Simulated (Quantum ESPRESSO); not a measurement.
## Energy of BAs along an even scaling of the cell

System: BAs (2 atoms in the cell).
Method: Kohn-Sham DFT of a periodic cell, r2SCAN, SG15 PBE 1.2, no spin polarisation (Quantum ESPRESSO 7.5).

The 7 runs differ only in the geometry, by an even scaling of the cell at fixed fractional positions. The structure derives from an entry of the Crystallography Open Database.

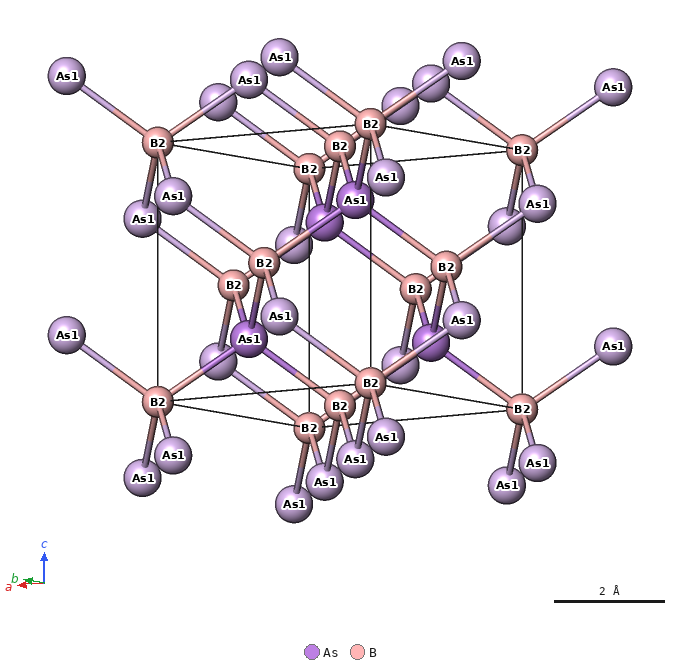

Figure 1. The structure of run 4 (ball-and-stick view of the cell 4 times as large as that of the calculation, set on its symmetry axes, seen at an oblique angle; neighbours outside the cell are drawn fainter; atoms are numbered from 1 in the order of the input). An atom can appear more than once, as a periodic image.

**Input of run 4**
```
&CONTROL
  calculation = 'scf'
  prefix = 'pwscf'
  outdir = './tmp'
  pseudo_dir = './pseudo'
  tstress = .true.
  disk_io = 'nowf'
/
&SYSTEM
  ibrav = 0
  nat = 2
  ntyp = 2
  ecutwfc = 70
  nbnd = 9
  input_dft = 'r2scan'
  occupations = 'smearing'
  smearing = 'fd'
  degauss = 0.00367493
  nosym = .true.
  nr1 = 36
  nr2 = 36
  nr3 = 36
/
&ELECTRONS
  conv_thr = 1d-08
  electron_maxstep = 120
  mixing_beta = 0.5
/
ATOMIC_SPECIES
As    74.9216 As_ONCV_PBE-1.2.upf
B     10.8100 B_ONCV_PBE-1.2.upf
CELL_PARAMETERS angstrom
   0.0000000000    2.3885000000    2.3885000000
   2.3885000000    0.0000000000    2.3885000000
   2.3885000000    2.3885000000    0.0000000000
ATOMIC_POSITIONS crystal
As     0.7500000000    0.7500000000    0.7500000000
B      0.0000000000    0.0000000000    0.0000000000
K_POINTS automatic
8 8 8 0 0 0
```

Command:
```bash
OMP_NUM_THREADS=1 mpirun -n 2 pw.x -nk 2 -in pw.in > pw.out
```

Lattice vectors (Å) and fractional positions of run 4:
```
   0.000000    2.388500    2.388500
   2.388500    0.000000    2.388500
   2.388500    2.388500    0.000000
As  0.750000  0.750000  0.750000
B   0.000000  0.000000  0.000000
```

Run 2 differs from it as follows:
```diff
-   0.0000000000    2.3885000000    2.3885000000
-   2.3885000000    0.0000000000    2.3885000000
-   2.3885000000    2.3885000000    0.0000000000
+   0.0000000000    2.3562190158    2.3562190158
+   2.3562190158    0.0000000000    2.3562190158
+   2.3562190158    2.3562190158    0.0000000000
```

**Results, with one run withheld**

```csv
run,volume per atom (Å³),"free energy per atom, from the lowest run given (meV)",pressure (GPa),gap on the mesh (eV)
1,12.809,34.97,11.85,1.25
2,13.081,?,?,?
3,13.354,6.81,4.93,1.28
4,13.626,0.99,1.95,1.30
5,13.899,0.00,−0.74,1.31
6,14.171,3.37,−3.18,1.33
7,14.444,10.68,−5.38,1.35
```

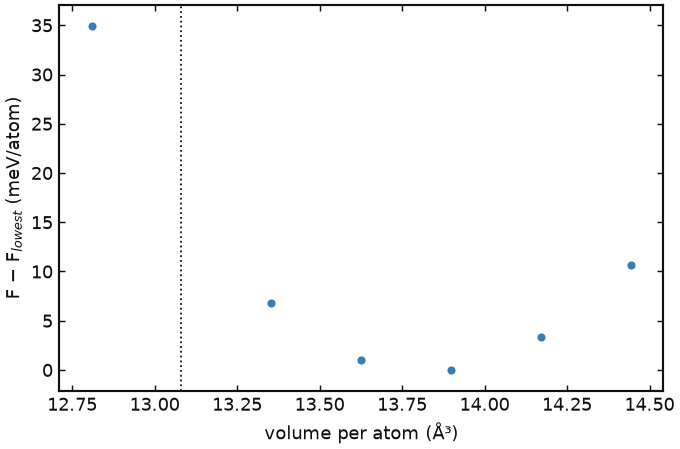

Figure 2. Free energy per atom of the runs given; the dotted line marks run 2.

Fit the runs given and predict run 2.

A cubic polynomial in V^(−2/3) (the Birch–Murnaghan form), fitted to the 6 runs given, misses them by at most 0.01 meV per atom. With x = V^(−2/3) − 0.17466 Å⁻², it reads F = 0.27433 + 882.59 x + 4.3043e+05 x² + 88856 x³ (meV per atom). At run 2 it gives 17.96 meV per atom, and the run itself gives 17.95. The slope of the fit gives a pressure −dF/dV of 8.23 GPa there, and the run prints 8.22 GPa. The fit has its minimum at 13.821 Å³ per atom, where V d²F/dV² gives 134 GPa: the bulk modulus at this level, since symmetry fixes the shape and the positions. The gap on the mesh goes, without turning, from 1.25 eV in run 1 to 1.35 eV in run 7; run 2 has 1.26 eV. These are gaps of this functional on this mesh, which can miss the band edges; they aren't the measured gap.

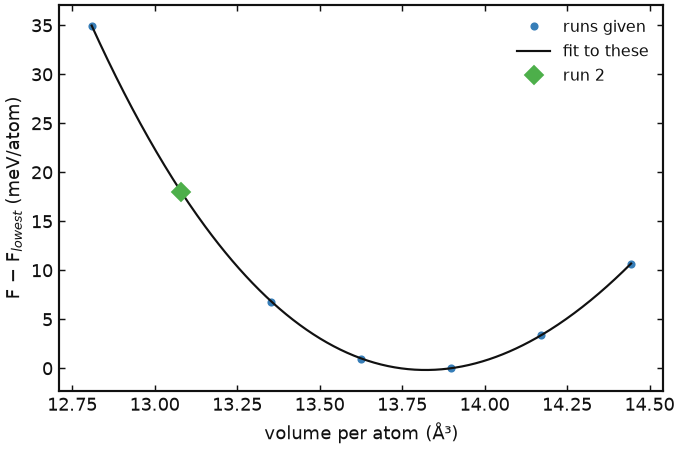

Figure 3. The fit and the withheld run.

**Some lines of the output (run 2)**
```
[...]
     unit-cell volume          =     176.5524 (a.u.)^3
     number of k points=   260  Fermi-Dirac smearing, width (Ry)=  0.0037
     total energy              =     -18.31967700 Ry
     total energy              =     -18.34319038 Ry
     total energy              =     -18.34493107 Ry
     total energy              =     -18.34502034 Ry
     total energy              =     -18.34502558 Ry
     total energy              =     -18.34502582 Ry
     the Fermi energy is     9.7777 ev
!    total energy              =     -18.34502584 Ry
     The total energy is F=E-TS. E is the sum of the following terms:
     Computing stress (Cartesian axis) and pressure
          total   stress  (Ry/bohr**3)                   (kbar)     P=       82.20
```

Notes: Further notes kept with the run: potentials made for another functional. Points of doubt noted for this run: potentials made for another functional.

Timing: 7 timed runs behind this (r2SCAN single point; inputs of 2 atoms) took 91 to 93 s of wall time each (median 91 s), on 2 MPI ranks of Arm Neoverse V2. The hosts were shared, so the times are rough.
